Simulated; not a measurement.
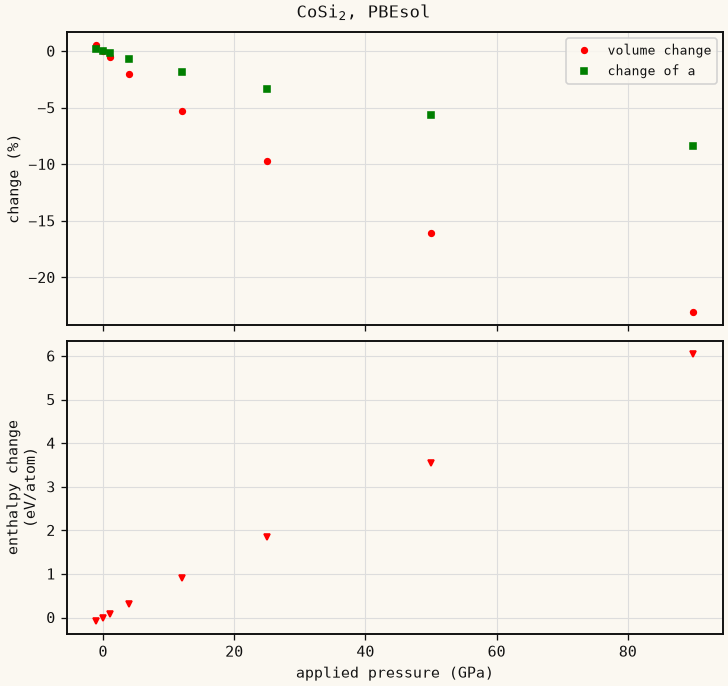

**Figure.** Volume change, change of a and enthalpy change against applied pressure for CoSi₂, space group Fm-3m (No. 225).

The change of b equals the change of a; the change of c equals the change of a.

The volume change falls from 0.51 % at applied pressure −1 GPa to −23.07 % at 90 GPa. The change of a falls from 0.17 % at applied pressure −1 GPa to −8.37 % at 90 GPa. The enthalpy change rises from −0.08 eV/atom at applied pressure −1 GPa to 6.04 eV/atom at 90 GPa. The solid is metallic at every point.

How it was computed, with an electronic-structure code: volume, enthalpy and cell of a crystal along a series of hydrostatic pressures at zero temperature, keeping its symmetry; changes are against the given cell; the k mesh follows the cell and the gap; plane waves with PAW datasets, Γ-centred k mesh; energies extrapolated to zero smearing. Level: PBEsol, no spin polarisation.

```
                        setting     value
                    wave cutoff    420 eV
                    occupations  Gaussian
        k mesh at zero pressure  14×14×14
smearing width at zero pressure    0.1 eV
```

Cell as given: a = 3.757 Å, b = 3.757 Å, c = 3.757 Å, α = 60.00°, β = 60.00°, γ = 60.00°; 3 atoms.

Keep in mind: far from the equilibrium volume; no spin polarisation, a magnetic state may lie lower.

One of the inputs:
```
crystal:
  lattice:
    - [0.0, 2.6072054118, 2.6072054118]
    - [2.6072054118, 0.0, 2.6072054118]
    - [2.6072054118, 2.6072054118, 0.0]
  atoms:
    - { symbol: Co, position: [0.0, 0.0, 0.0] }
    - { symbol: Si, position: [0.25, 0.25, 0.25] }
    - { symbol: Si, position: [0.75, 0.75, 0.75] }
basis:
  ecutwfc: 420
kpoints:
  mp_grid: { grid: [14, 14, 14] }
hamiltonian:
  xc: pbesol
scf:
  occupations: { method: gaussian, width: 0.1 }
output:
  forces: true
  stress: true
  eigenvalues: true
relax:
  adjacent_minimum: "off"
  f_tol: 0.008
  max_steps: 50
  cell: { stress_tol: 0.08, p_target: 12.0 }
```

Command:
```bash
dft run input.yaml --threads 1 --pin off --max-ram 2560MiB --backend cpu --events-out ev --progress --plain --runs-dir out
```

Timing: 8 timed runs behind this (inputs of 3 atoms) took 6.7 to 44 s of wall time each (median 12 s), on one thread of AMD EPYC 7R43 (Zen 3) or virtual AMD Turin (Zen 5). Among them: PBEsol cell relaxation, 44 s. The hosts were shared, and the program was a development build.
